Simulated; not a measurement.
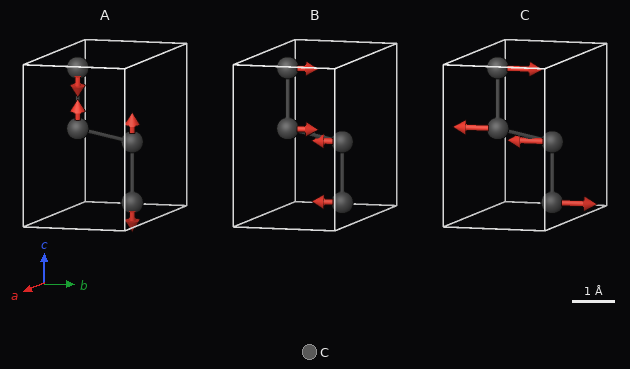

Modes of a crystal of C relaxed at 3 GPa, space group P6₃/mmc (No. 194), at the zone centre (one member of each degenerate set). The red arrows give the relative displacements of the atoms. Style: ball-and-stick. Shown: the cell of the calculation, from a free direction.

Computed with an electronic-structure code, DFT PBEsol, scalar-relativistic, plane waves, PAW.

Frequencies are those without the non-analytic (LO–TO) term.

Q: Give the symmetry species and the selection rules of each.

A: A is B₂u, silent by symmetry (neither infrared- nor Raman-active) (1072 cm⁻¹). B is E₂g, Raman-active by symmetry (1209 cm⁻¹). C is E₂u, silent by symmetry (neither infrared- nor Raman-active) (524 cm⁻¹). The crystal has a centre of inversion, so no mode is both.

The PBEsol phonon run behind this took 30 s of wall time on one thread of Intel Xeon 6975P-C (Granite Rapids), with a peak memory of 0.63 GiB. The host was shared with other jobs. The program was a development build.
